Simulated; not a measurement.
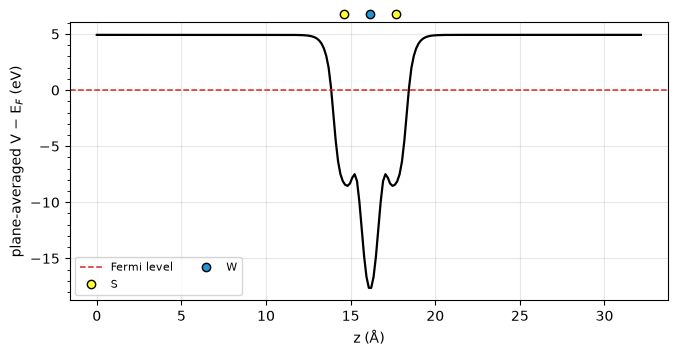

*WS₂ (slab). Plane average of the electrostatic potential (local pseudopotential plus Hartree) felt by an electron across the slab. Circles mark the heights of the atoms.*

Changed on purpose from its base cell (strain along y +0.050, atoms relaxed).

Theory: DFT PBE+D3(BJ), scalar-relativistic, plane waves, PAW.

In a PAW calculation such maps are meaningful between the atoms, not at the nuclei.

```xyz
3
Lattice="3.1597 0.0000 0.0000 -1.5799 2.8732 0.0000 0.0000 0.0000 32.2905" Properties=species:S:1:pos:R:3 pbc="T T T"
S     0.0000    1.9200   14.5976
W     1.5799    0.9487   16.1453
S     0.0000    1.9200   17.6930
```

### How far above the Fermi level of the calculation is the vacuum level?

4.9 eV. The slab has a gap, so where the Fermi level lies in it, or at its edge, is a convention, and this isn't a work function in the metallic sense.

### What are the slab's thickness and the vacuum gap?

The outermost nuclei are 3.1 Å apart, in 3 atomic planes; the rest of the cell's height, 29.2 Å, is vacuum.

The PBE+D3(BJ) relaxation behind this (3 atoms in its input) took 67 s of wall time on one thread of AMD EPYC 7R43 (Zen 3), with a peak memory of 0.63 GiB. The command was `dft run input.yaml --threads 1 --pin off --max-ram 2560MiB --backend cpu --events-out ev --progress --plain --runs-dir out`. The host was shared, and the program was a development build.
